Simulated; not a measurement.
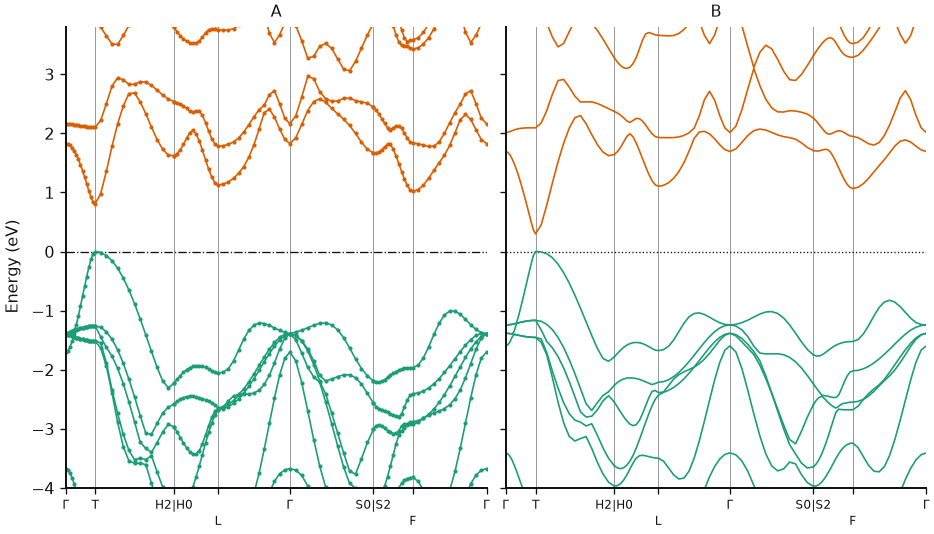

Band structures of two compounds with space group R3m and 4 atoms in the cell that differ in one element, each in its own cell. Zero is the valence-band top, or the Fermi level for a metal. Computed with an electronic-structure code: DFT PBE+D3(BJ), scalar-relativistic, plane waves, PAW, no spin polarisation.

Which panel is which compound? They are GaSe and InSe.

A is GaSe; B is InSe. Gaps along the path: GaSe 0.81 eV (direct), at 24.4 Å³ per atom; InSe 0.30 eV (direct), at 29.3 Å³ per atom. Going from Ga to the heavier In narrows the gap by 0.51 eV.

Of two timed runs behind this (PBE+D3(BJ) single point), the shorter took 4.8 min of wall time and the longer 7.6 min, on one thread of Arm Neoverse V1 or Arm Neoverse V2. Shared hosts; development build.
